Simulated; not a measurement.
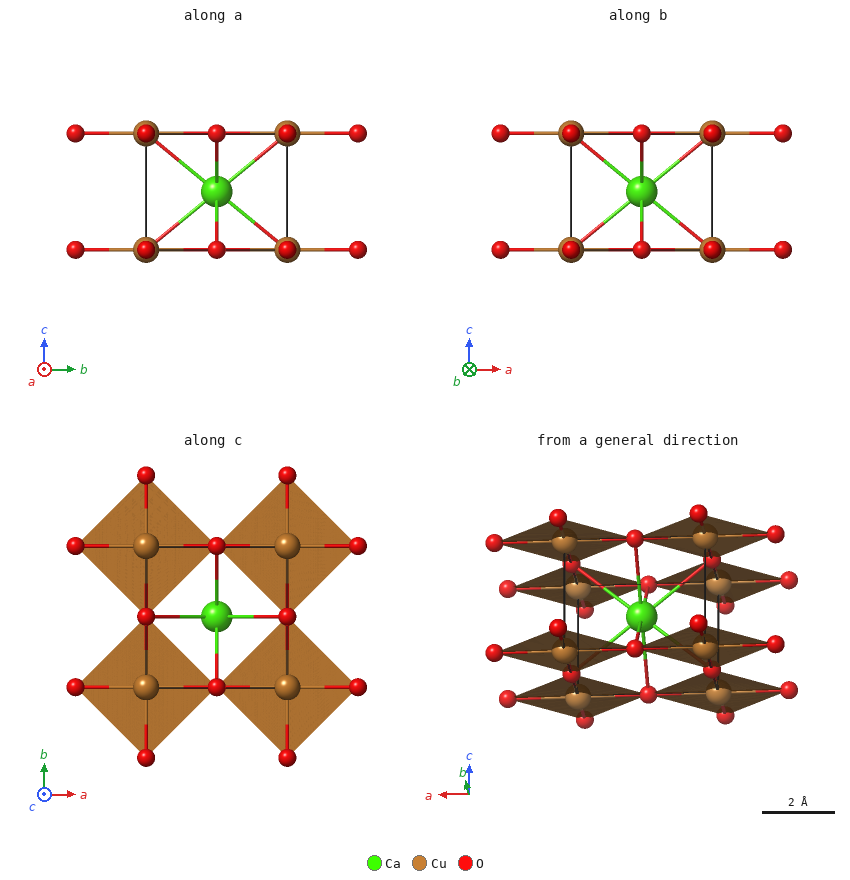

Shown here is a polyhedral view of the crystal, taken along the a axis, along the b axis, along the c axis and from a general direction. The edges of the conventional unit cell are marked. Some neighbours outside the box are added.

The composition is CaCuO₂.

Give the coordination environment of Cu.

Each Cu has four O in a square planar arrangement at about 2.0 Å.

How many neighbours does Ca have, and of what kind?

Eight O in a distorted cubic arrangement at about 2.6 Å.

What is the topology of the bonding, in broad terms?

With all bonds counted the structure is a three-dimensional framework. Leaving out the bonds to Ca, what remains is CuO2 layers parallel to (001).

What polyhedra appear, and what do they share?

The polyhedra are CuO4 squares; they share corners.

Note that this is an entry, possibly a prediction, of the Crystallography Open Database, scaled to 103.4 % of the listed volume, and that it hasn't been relaxed. It was run through an electronic-structure code as a DFT input.

At this level of theory the cell isn't at rest (stretched, at -6 GPa), so its distances can differ from those at equilibrium, the more so the softer the solid.

The run behind this (8 atoms in its input) took 2.3 min of wall time on one thread (processor not recorded). The program was a development build.
